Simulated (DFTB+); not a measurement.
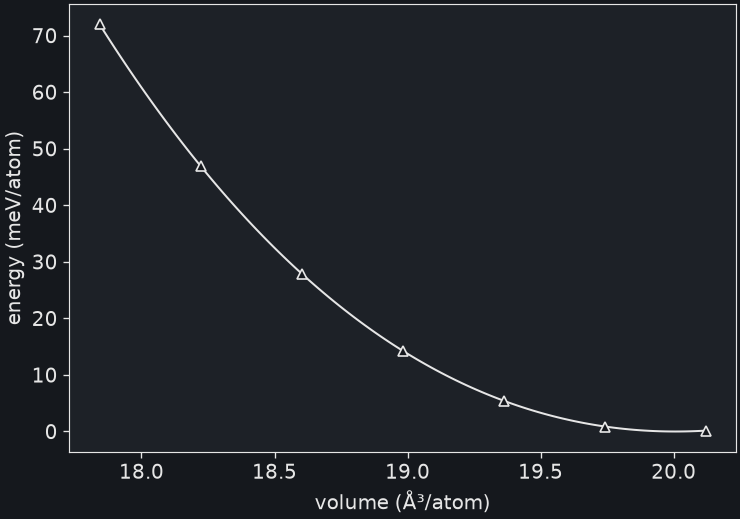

The picture above shows the energy against volume.

How it was computed, with DFTB+ 25.1: tight-binding or semiempirical theory, no spin polarisation; energies at scaled volumes of the given cell, shape and fractions fixed, counted from the fit's minimum, third-order Birch-Murnaghan fit. Level: GFN1-xTB.

For which of these solids was it computed?
A. AgI, Fm-3m (No. 225)
B. HfTe₂, P-3m1 (No. 164)
C. MoS₂, P-3m1 (No. 164)

Answer. C, MoS₂: energy from 0.16 meV/atom to 71.97 meV/atom, V0 20.01 Å³/atom, B0 78.4 GPa. The others give: HfTe₂, energy from 0.04 meV/atom to 24.03 meV/atom, V0 33.11 Å³/atom, B0 30.6 GPa; AgI, energy from 0.00 meV/atom to 30.11 meV/atom, V0 28.8 Å³/atom, B0 60.3 GPa.

For AgI, limits of the calculation: older periodic electrostatics.

For HfTe₂, limits of the calculation: older periodic electrostatics; shape and atomic fractions are frozen while scaling, which makes layered, chain and framework solids too stiff.

For MoS₂, limits of the calculation: older periodic electrostatics; shape and atomic fractions are frozen while scaling, which makes layered, chain and framework solids too stiff.

Timing: 10 timed runs behind this needed 16 s to 2 min of wall time each (median 18 s), on one thread of various AMD EPYC and Intel Xeon processors. Launch command of the longest: `dftb+ > dftb.out`. The hosts were shared, so the times are rough.
